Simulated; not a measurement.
A series of calculations on Be₁₅CoTe₁₆

Part 1: Relaxation

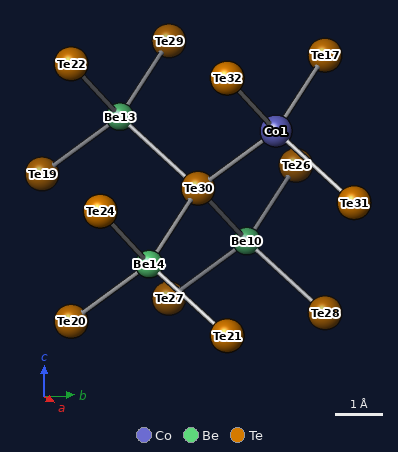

A defect cell of composition Be15CoTe16, before the relaxation. A ball-and-stick model of the atoms within 4.2 Å of the atom that moves most (axes of the conventional cell (2 times the calculation's cell)), seen slightly off an axis. Lengths and directions refer to the drawn axes.

Case: Co on a Be site (a), charge +0, atoms relaxed at the host's cell.

Level of theory: DFT PBEsol, scalar-relativistic, plane waves, PAW.

Input file:
```yaml
crystal:
  lattice:
    - [5.6059105147, -5.6059105147, 5.6059105147]
    - [-5.6059105147, -5.6059105147, -5.6059105147]
    - [5.6059105147, 5.6059105147, -5.6059105147]
  atoms:
    - { symbol: Co, position: [0.75, 0.25, 0.0], spin: 3.0 }
    - { symbol: Be, position: [0.0, 0.25, 0.75] }
    - { symbol: Be, position: [0.0, 0.0, 0.0] }
    - { symbol: Be, position: [0.25, 0.25, 0.5] }
    - { symbol: Be, position: [0.25, 0.0, 0.75] }
    - { symbol: Be, position: [0.25, 0.75, 0.0] }
    - { symbol: Be, position: [0.5, 0.25, 0.25] }
    - { symbol: Be, position: [0.5, 0.0, 0.5] }
    - { symbol: Be, position: [0.5, 0.75, 0.75] }
    - { symbol: Be, position: [0.5, 0.5, 0.0] }
    - { symbol: Be, position: [0.75, 0.0, 0.25] }
    - { symbol: Be, position: [0.75, 0.75, 0.5] }
    - { symbol: Be, position: [0.75, 0.5, 0.75] }
    - { symbol: Be, position: [0.0, 0.75, 0.25] }
    - { symbol: Be, position: [0.0, 0.5, 0.5] }
    - { symbol: Be, position: [0.25, 0.5, 0.25] }
    - { symbol: Te, position: [0.5, 0.0, 0.75] }
    - { symbol: Te, position: [0.75, 0.0, 0.5] }
    - { symbol: Te, position: [0.75, 0.75, 0.75] }
    - { symbol: Te, position: [0.0, 0.0, 0.25] }
    - { symbol: Te, position: [0.0, 0.75, 0.5] }
    - { symbol: Te, position: [0.0, 0.5, 0.75] }
    - { symbol: Te, position: [0.25, 0.0, 0.0] }
    - { symbol: Te, position: [0.25, 0.75, 0.25] }
    - { symbol: Te, position: [0.25, 0.5, 0.5] }
    - { symbol: Te, position: [0.25, 0.25, 0.75] }
    - { symbol: Te, position: [0.5, 0.75, 0.0] }
    - { symbol: Te, position: [0.5, 0.5, 0.25] }
    - { symbol: Te, position: [0.5, 0.25, 0.5] }
    - { symbol: Te, position: [0.75, 0.5, 0.0] }
    - { symbol: Te, position: [0.75, 0.25, 0.25] }
    - { symbol: Te, position: [0.0, 0.25, 0.0] }
  host:
    lattice:
      - [0.0, 2.8029552574, 2.8029552574]
      - [2.8029552574, 0.0, 2.8029552574]
      - [2.8029552574, 2.8029552574, 0.0]
    atoms:
      - { symbol: Be, position: [0.0, 0.0, 0.0] }
      - { symbol: Te, position: [0.75, 0.75, 0.75] }
basis:
  ecutwfc: 420
  xc_grid: 2
kpoints:
  mp_grid: { grid: [2, 2, 2], shift: [0.5, 0.5, 0.5] }
hamiltonian:
  xc: pbesol
scf:
  occupations: { method: gaussian, width: 0.01 }
output:
  forces: true
  stress: false
  eigenvalues: true
  populations: true
  charged_corrections:
    defect_position: [0.75, 0.25, 0.0]
    epsilon: [[8.5625, 0.0, 0.0], [0.0, 8.5625, 0.0], [0.0, 0.0, 8.5625]]
magnetization:
  spin_polarized: true
relax:
  adjacent_minimum: "off"
  f_tol: 0.025
  max_steps: 45
```

Command:
```bash
dft run input.yaml --threads 4 --pin off --max-ram 6144MiB --backend cpu --events-out ev --progress --plain --runs-dir out
```

**Where does the relaxation end?**

The largest moves, 0.073 Å, are those of Te17, Te30, Te31 and Te32. Te30 goes along [−1 −1 −1]. By element the largest moves are Te 0.073 Å, Be 0.021 Å. Co stays in place. The cell stays as it was. Near-neighbour distances that change, for instance: Co1–Te17 2.427 → 2.501 Å, Be10–Te27 2.427 → 2.421 Å. The energy falls by 0.108 eV per cell of the calculation in 3 geometry steps. Largest force component: 0.42 eV/Å at the start, 0.0013 eV/Å at the end.

Step by step:

```tsv
step	E − E(0), meV/atom	largest force component, eV/Å
0	0.00	0.4202
1	-3.15	0.0756
2	-3.32	0.0531
3	-3.39	0.0013
```

After the run, drawn alike:

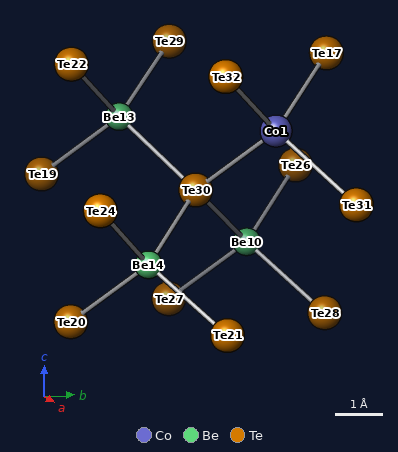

Part 2: Relaxation

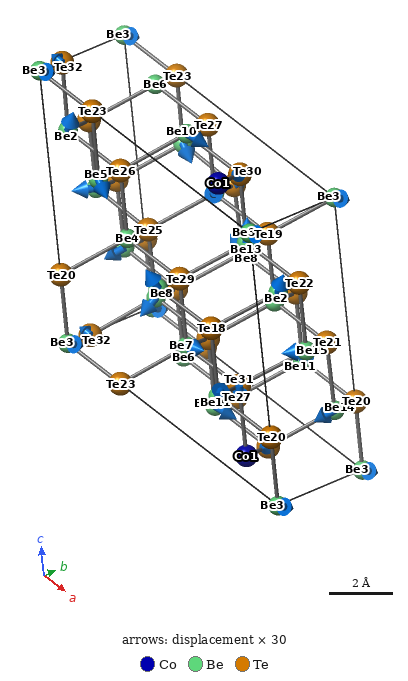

This is a relaxation of a defect cell of composition Be15CoTe16 (cell charge −1). The starting structure is drawn; blue arrows show the displacements, magnified 30 times.

Style: ball-and-stick. Shown: the cell of the calculation, slightly off an axis.

Case: Co on a Be site (a), charge -1, atoms relaxed at the host's cell.

Theory: DFT PBEsol, scalar-relativistic, plane waves, PAW.

The input:
```yaml
crystal:
  lattice:
    - [5.6059105147, -5.6059105147, 5.6059105147]
    - [-5.6059105147, -5.6059105147, -5.6059105147]
    - [5.6059105147, 5.6059105147, -5.6059105147]
  atoms:
    - { symbol: Co, position: [0.75, 0.25, 0.0], spin: 3.0 }
    - { symbol: Be, position: [0.0013830325, 0.25, 0.7487360523] }
    - { symbol: Be, position: [0.0013830325, -0.0012639477, 0.0] }
    - { symbol: Be, position: [0.25, 0.25, 0.5] }
    - { symbol: Be, position: [0.2473530198, -0.0013830325, 0.7486169675] }
    - { symbol: Be, position: [0.25, 0.75, 0.0] }
    - { symbol: Be, position: [0.4987360523, 0.25, 0.2513830325] }
    - { symbol: Be, position: [0.4986169675, -0.0013830325, 0.4973530198] }
    - { symbol: Be, position: [0.4986169675, 0.7473530198, 0.7486169675] }
    - { symbol: Be, position: [0.4987360523, 0.5013830325, 0.0] }
    - { symbol: Be, position: [0.75, -0.0012639477, 0.2513830325] }
    - { symbol: Be, position: [0.75, 0.75, 0.5] }
    - { symbol: Be, position: [0.75, 0.5013830325, 0.7487360523] }
    - { symbol: Be, position: [0.0012639477, 0.7526469802, 0.2512639477] }
    - { symbol: Be, position: [0.0012639477, 0.5012639477, 0.5026469802] }
    - { symbol: Be, position: [0.2526469802, 0.5012639477, 0.2512639477] }
    - { symbol: Te, position: [0.4924466952, -0.0075533048, 0.7424466952] }
    - { symbol: Te, position: [0.75, -0.0004668818, 0.5009723857] }
    - { symbol: Te, position: [0.75, 0.7509723857, 0.7495331182] }
    - { symbol: Te, position: [0.0004668818, 0.0014392675, 0.2504668818] }
    - { symbol: Te, position: [-0.0014392675, 0.7490276143, 0.4990276143] }
    - { symbol: Te, position: [0.0004668818, 0.5004668818, 0.7514392675] }
    - { symbol: Te, position: [0.2509723857, -0.0004668818, 0.0] }
    - { symbol: Te, position: [0.2490276143, 0.7490276143, 0.2485607325] }
    - { symbol: Te, position: [0.2490276143, 0.4985607325, 0.4990276143] }
    - { symbol: Te, position: [0.2509723857, 0.25, 0.7495331182] }
    - { symbol: Te, position: [0.4995331182, 0.7509723857, 0.0] }
    - { symbol: Te, position: [0.5014392675, 0.5004668818, 0.2504668818] }
    - { symbol: Te, position: [0.4995331182, 0.25, 0.5009723857] }
    - { symbol: Te, position: [0.75, 0.5075533048, 0.0] }
    - { symbol: Te, position: [0.75, 0.25, 0.2575533048] }
    - { symbol: Te, position: [0.0075533048, 0.25, 0.0] }
  host:
    lattice:
      - [0.0, 2.8029552574, 2.8029552574]
      - [2.8029552574, 0.0, 2.8029552574]
      - [2.8029552574, 2.8029552574, 0.0]
    atoms:
      - { symbol: Be, position: [0.0, 0.0, 0.0] }
      - { symbol: Te, position: [0.75, 0.75, 0.75] }
total_charge: -1
basis:
  ecutwfc: 420
  xc_grid: 2
kpoints:
  mp_grid: { grid: [2, 2, 2], shift: [0.5, 0.5, 0.5] }
hamiltonian:
  xc: pbesol
scf:
  occupations: { method: gaussian, width: 0.01 }
output:
  forces: true
  stress: false
  eigenvalues: true
  populations: true
  charged_corrections:
    defect_position: [0.75, 0.25, 0.0]
    epsilon: [[8.5625, 0.0, 0.0], [0.0, 8.5625, 0.0], [0.0, 0.0, 8.5625]]
magnetization:
  spin_polarized: true
relax:
  adjacent_minimum: "off"
  f_tol: 0.025
  max_steps: 45
```

Run as
```bash
dft run input.yaml --threads 4 --pin off --max-ram 6144MiB --backend cpu --events-out ev --progress --plain --runs-dir out
```

Which element moves most?

Beryllium: up to 0.028 Å, against 0.017 Å for tellurium.

Describe the change and its energy.

After 2 geometry steps the energy has fallen by 29.3 meV per cell of the calculation. Largest force component: 0.14 eV/Å at the start, 0.018 eV/Å at the end. The largest moves, 0.028 Å, are those of 12 atoms (Be2, Be3, Be5, Be7 and others). Be10 goes along [2 1 0]. By element the largest moves are Be 0.028 Å, Te 0.017 Å. Co stays in place. The cell doesn't change. Among the contacts that change: Be10–Te30 2.420 → 2.400 Å, Co1–Te17 2.501 → 2.484 Å, Be10–Te26 2.426 → 2.438 Å.

Limits of the set-up: the cell is charged, on a uniform background, and energies carry no finite-size correction.

Part 3: Defect

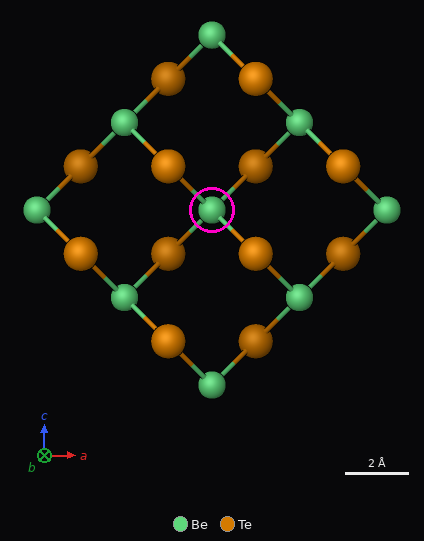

Perfect BeTe. The picture is a ball-and-stick view of the atoms within 6.0 Å of one point, in a slice 5.0 Å thick across the line of sight, seen along the b axis.

Theory: DFT PBEsol, scalar-relativistic, plane waves, PAW. (plane-wave cutoff 420 eV; k-point mesh 2 × 2 × 2; occupations gaussian; smearing width 0.01 eV; mesh shifted by (0.5, 0.5, 0.5); collinear spin) The cell is small and the k-mesh coarse, so the numbers are rough. The axes drawn are those of the host's conventional cell.

A beryllium atom is replaced by cobalt at the ringed place, in charge state 0. The supercell has 32 sites, and the atoms are relaxed at the host's cell.

How do the neighbours respond?

Answer. In the host the Be atom has 4 Te at 2.43 Å; the Co atom ends with 4 Te at 2.50 Å. Of the host's atoms, a tellurium atom moves furthest from its site, by 0.07 Å. The cell's net moment is 3.00 μB. Relaxing the atoms from the host's sites lowers the energy by 0.11 eV. At a tolerance of 0.02 Å the relaxed supercell has space group I-43m.

The relaxed defect, seen from the same direction:

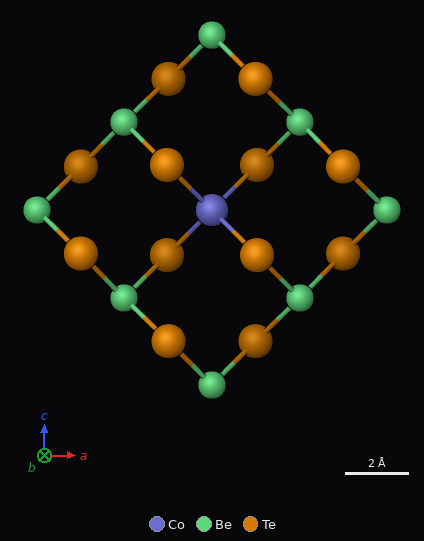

Wall time of the runs with 32 atoms in the input, where recorded: PBEsol single point, 16 s; PBEsol relaxation (2 runs), 2.2 to 2.5 min each. They ran on 4 threads of Arm Neoverse V1. The times give a sense of scale, and aren't a controlled comparison. The machines were shared, and the program was a development build.
